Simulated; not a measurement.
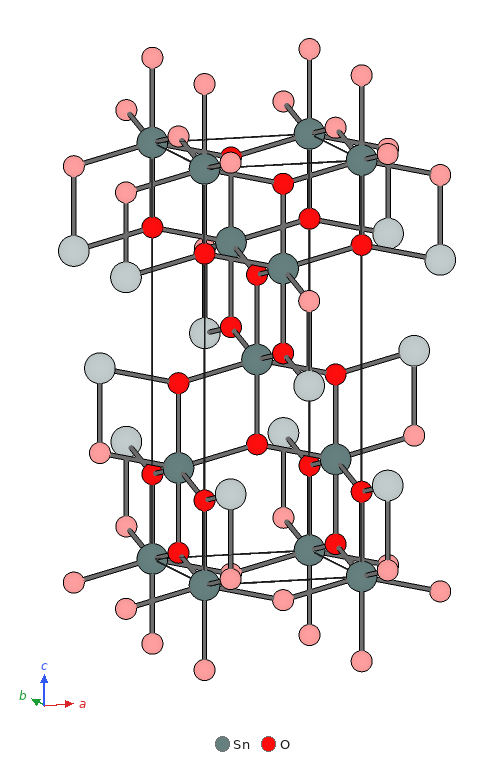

An orthographic ball-and-stick view of the structure, slightly off an axis. The outline marks the conventional unit cell. Atoms just outside the outline that bond to atoms inside are added, in fainter colours.

SnO₂, anatase, space group I4_1/amd (No. 141), a = 3.999 Å, b = 3.999 Å, c = 10.203 Å, α = 90.00°, β = 90.00°, γ = 90.00°. The model was built from a structure listed in the Materials Project. Earlier steps of the study, as a rule a relaxation of our own, may have changed the cell and positions, so they can lie some per cent off the listed ones. The program was used for an electronic-structure calculation on it.

This one geometry was computed with an electronic-structure code (DFT, plane waves, PAW) at six levels of theory: PBE with spin-orbit coupling, PBE, dielectric-dependent PBE0 (fraction 1/eps_inf of PBE), LC-wPBE, LDA and PBE0. It was relaxed beforehand with r2SCAN.

> Which level gives the highest pressure at this volume, and what does that say about its equilibrium volume?

Highest: PBE with spin-orbit coupling (6.7 GPa) and PBE (6.8 GPa), which points to the largest equilibrium volume. Lowest, with the smallest volume: LC-wPBE (-4.8 GPa). Levels within 0.5 GPa of each other can't be told apart.

> How does the band gap change with the level of theory?

LDA: a gap of 1.54 eV, indirect; PBE: a gap of 1.71 eV, indirect; PBE with spin-orbit coupling: a gap of 1.71 eV, indirect; dielectric-dependent PBE0 (fraction 1/eps_inf of PBE): a gap of 4.03 eV, indirect; PBE0: a gap of 4.11 eV, indirect; LC-wPBE: a gap of 8.98 eV, indirect.

> Collect the results in a table.

| level | cutoff (eV) | k-mesh of the run's cell | gap (eV) | pressure (GPa) |
| --- | --- | --- | --- | --- |
| PBE with spin-orbit coupling | 420 | 10×10×10 | 1.71 | 6.7 |
| PBE | 420 | 10×10×10 | 1.71 | 6.8 |
| dielectric-dependent PBE0 (fraction 1/eps_inf of PBE) | 420 | 6×6×6 | 4.03 | -1.1 |
| LC-wPBE | 420 | 6×6×6 | 8.98 | -4.8 |
| LDA | 420 | 10×10×10 | 1.54 | -3.1 |
| PBE0 | 420 | 6×6×6 | 4.11 | -1.4 |

Gaps are taken on the k-mesh or band path of each run.

Time and hardware: 6 timed runs behind this (inputs of 6 atoms) took 4.5 s to 3.9 min of wall time each (median 55 s), on 4 threads of Arm Neoverse V1. For example: LDA single point, 4.5 s; PBE band structure, 7.5 s; LC-wPBE single point, 75 s; PBE0 single point, 3.3 min. Launch command: `dft run input.yaml --threads 4 --pin off --max-ram 5529MiB --backend cpu --events-out ev --progress --plain --runs-dir out`. This isn't a like-for-like benchmark. The hosts were shared, so the times are rough. The program was a development build.
